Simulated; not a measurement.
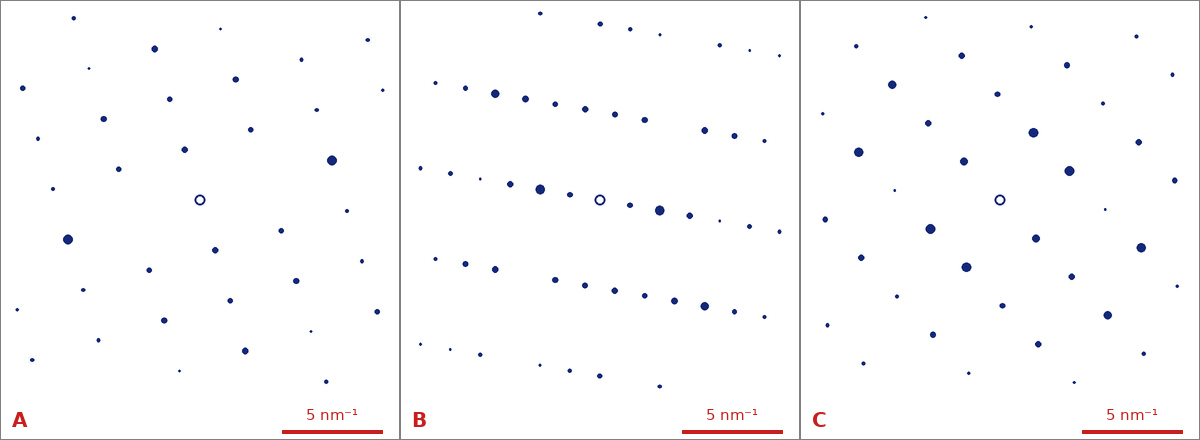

Simulated selected-area electron diffraction patterns (300 kV, kinematic approximation, thin crystal, B = 0.5 Å² for all atoms).

All three come from Si3N4, space group P6_3/m (No. 176), a = 7.606 Å, c = 2.906 Å (hexagonal axes). Structure: the end point of a relaxation with DFT, PAW plane waves, r2scan.

Assign the zone axes [102], [210], [211] to A, B and C.

A is [210]: rectangular net of 1 -2 0 at d = 3.80 Å and 0 0 1 (itself extinct) at d = 2.91 Å, at 90.0°. B is [102]: rectangular net of 0 -1 0 at d = 6.59 Å and -2 1 1 at d = 2.31 Å, at 90.0°. C is [211]: centred rectangular net of -1 2 0 at d = 3.80 Å and -1 1 1 at d = 2.66 Å, at 69.5°.

The run behind this (14 atoms in its input) took 80 s of wall time on 2 threads (processor not recorded). The program was a development build.
